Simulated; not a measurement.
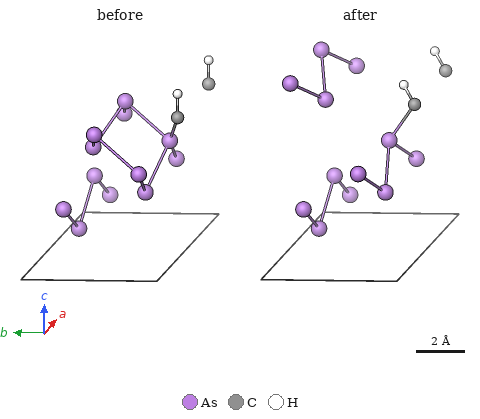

The structure of a slab of composition As₆HC (cut from the Cmce phase) before (left) and after (right) a constrained relaxation, at one scale.

The picture is a ball-and-stick view of the 2 × 1 repeat of the cell, outlined in the plane, without the vacuum, seen from a free direction.

Case: CH put at a bridge As-As site. The slab is the (0 0 1) face of As with CH on it. 3 atoms are held fixed.

Theory: DFT PBEsol, scalar-relativistic, plane waves, PAW. Settings: plane-wave cutoff 420 eV; k-point mesh 8 × 6 × 1; occupations gaussian; smearing width 0.1 eV; no spin polarisation; dipole correction; atoms relaxed in a fixed cell; force threshold 0.03 eV/Å; at most 70 steps.

Q: Describe what moved and what it gained.

A: Over 21 accepted moves (22 points after the start) the energy falls by 2.418 eV per cell of the calculation. Largest force component: 1.8 eV/Å at the start, 0.03 eV/Å at the end. 1 step only repeated the SCF at the same geometry. The largest move is that of an As atom, 3.11 Å at 62° to the normal (+c side). By element the largest moves are As 3.11 Å, H 2.46 Å, C 1.45 Å. The lattice vectors keep their values. Some distances before and after: As–As 2.518 → 4.871 Å, As–As 2.961 → 4.875 Å, As–As 2.926 → 4.727 Å, As–As 3.328 → 4.409 Å. New bonds form: As–C (2.87 → 1.99 Å). Bonds break: As–As (2.52 → 4.87 Å). Bond angles that change, for instance: As–As–C 159.4° → 106.0°, As–C–H 143.4° → 99.8°, As–As–As 88.5° → 109.4°.

Limits of the set-up: the periodic images lie only 3.7 Å apart, so the values are limited by the cell's size.

Time and hardware: the PBEsol relaxation behind this (8 atoms in its input) took 20 min of wall time on one thread of AMD EPYC 9B14 (Zen 4), with a peak memory of 1.1 GiB. Launch command: `dft run input.yaml --threads 1 --pin off --max-ram 2560MiB --backend cpu --events-out ev --progress --plain --runs-dir out`. The host was shared, and the program was a development build.
